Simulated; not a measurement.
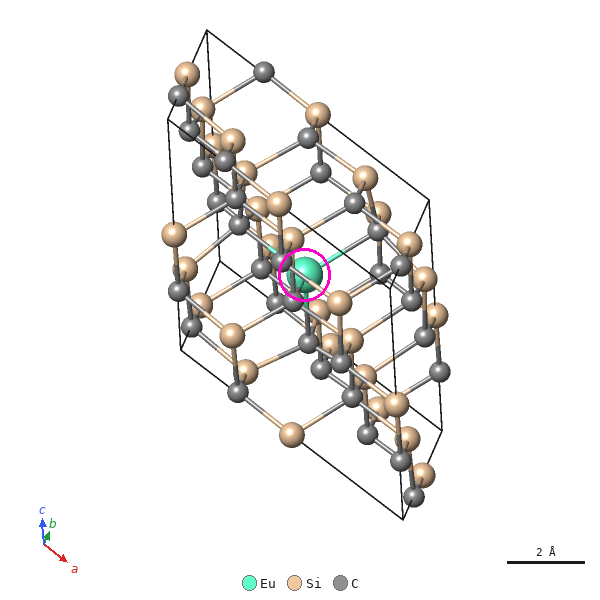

An orthographic ball-and-stick view of the structure, from a general direction. Thin lines show the supercell, with boundary atoms drawn in all their periodic places. The host is SiC, in a cell of 32 sites, and the cell is neutral. A ring marks the defect's site.

### What imperfection does the supercell contain?

Europium on a silicon site (a substitutional impurity). It is bonded to four C in a tetrahedral arrangement at about 2.2 Å.

The atoms were relaxed in the host's cell with DFT PBE+U, scalar-relativistic, plane waves, PAW.

Run time: the PBE+U relaxation behind this (32 atoms in its input) took 22 s of wall time on 8 threads of Arm Neoverse V1, with a peak memory of 1.1 GiB. The machine was shared with other jobs. The program was a development build.
